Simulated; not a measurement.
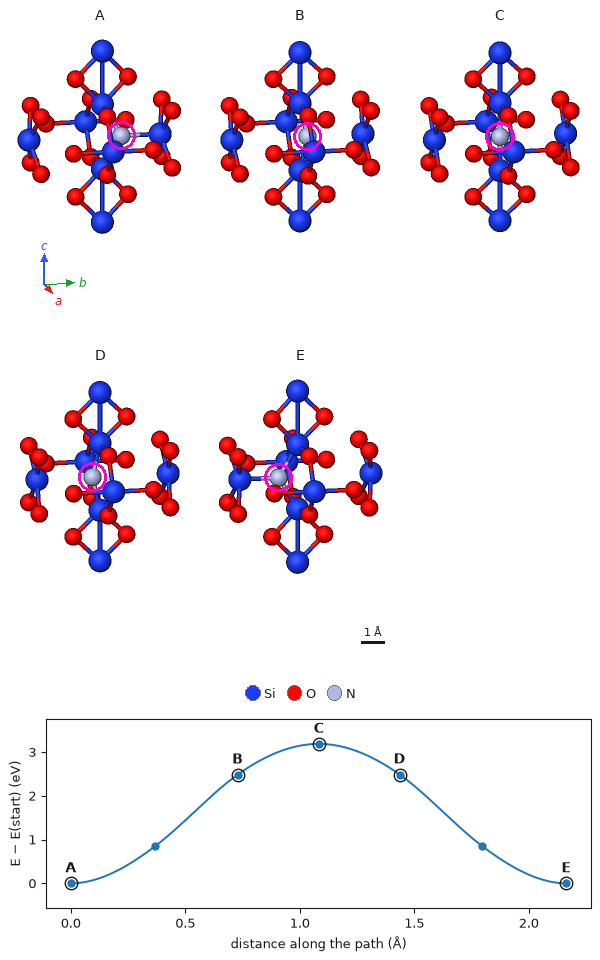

A nudged-elastic-band calculation for SiO2 with an O vacancy (23 atoms in the cell, charge +2). Images are numbered from 0 (start) to 6 (end). Frames A to E are images 0, 2, 3, 4, 6. The picture is a ball-and-stick view of the atoms within 4.0 Å of the middle of the path, seen slightly off an axis. The moving atom is ringed, with any periodic copies. Bonds to atoms that aren't drawn are left out.

Level of theory: DFT PBE, scalar-relativistic, plane waves, PAW. Run with plane-wave cutoff 420 eV; k-point mesh 2 × 2 × 2; Fermi-Dirac smearing 0.05 eV; spin collinear; 5 movable images; climbing image; force threshold 0.05 eV/Å; iteration limit 55; spring constant 10.0 eV/Å²; optimiser FIRE; starting path by straight interpolation.

Describe the mechanism and the energy profile.

Answer. It is a vacancy jump: a nearby atom moves into the empty site and leaves its own site empty. The N atom travels furthest, 1.92 Å from end to end, along −b, on a straight line. At the highest image its nearest neighbour (Si) is 1.53 Å away, against 1.69 Å at the start, and the surrounding atoms stand up to 0.08 Å off the mean of their end positions. Breaking: N–Si (1.75 → 4.16 Å). The barrier is about 3.19 eV in both directions, with image 3 at the top; the ends have the same energy. The band converged in 36 iterations. The climbing image converged on the top of the path. A check of its curvatures didn't confirm a first-order saddle.

Limits of the set-up: the k-point mesh may be coarse for a cell with partly filled bands; the periodic images lie only 5.3 Å apart, so the values are limited by the cell's size; the cell is charged, on a uniform background, and energies carry no finite-size correction.

PAW datasets: the set soft_1.

Timing: the PBE path search behind this (23 atoms in its input) took 21 min (wall time) on 2 threads of Arm Neoverse V2, with a peak memory of 1.3 GiB. The command was `dft run input.yaml --threads 2 --pin off --max-ram 5120MiB --backend cpu --events-out ev --progress --plain --runs-dir out`. The host was shared with other jobs. The program was a development build.
